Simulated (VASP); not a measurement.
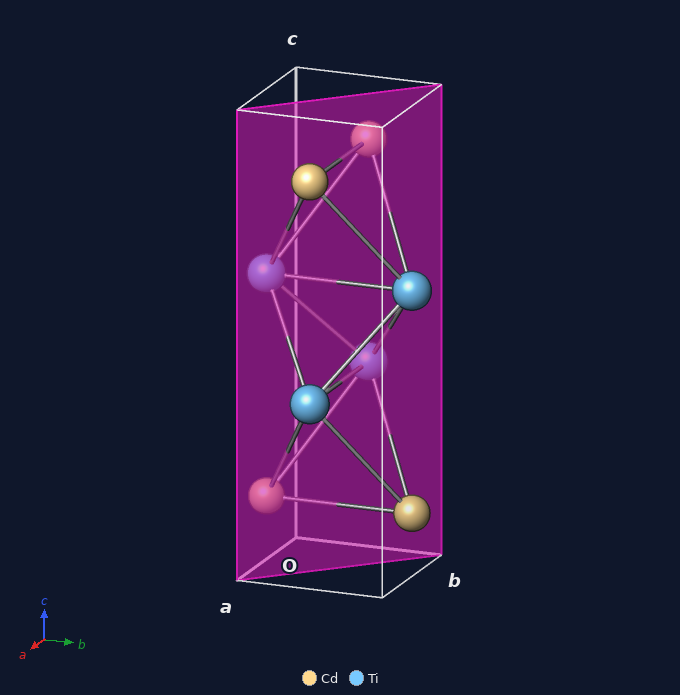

Every member of one family of equally spaced planes, hx + ky + lz = a whole number, that cuts the unit cell is shaded (one member passes through the origin O, touching the cell only at an edge or corner). Crystal: TiCd, the geometry relaxed with VASP Kohn-Sham DFT of a periodic cell, rSCAN, VASP PAW PBE potentials, recommended in VASP 6.6.1. Symmetry computed with spglib at a tolerance of 0.002 Å; standard conventional cell.

a = 2.884 Å, b = 2.884 Å, c = 9.052 Å, α = 90.00°, β = 90.00°, γ = 90.00°.

Index the planes.

(1 1 0); the opposite sign names the same planes. The member next to the origin meets the axes a at 1, b at 1, c never.

What is the spacing?

d = 2.039 Å.

Which atoms of the cell lie in these planes (within 0.03 Å)?

No atom.

The space group is No. 129, P4/nmm, origin choice 1. How many reflections hkl are equivalent to this one (itself included), and does it occur?

4 reflections are equivalent in the Laue class 4/mmm. The space group allows the reflection.

Time and hardware: the rSCAN cell relaxation behind this (4 atoms in its input) took 30 min of wall time on one MPI rank of Intel Xeon Platinum 8488C (Sapphire Rapids). Launch command: `mpirun -np 1 vasp_std > vasp.out`. The host was shared, so the time is rough.
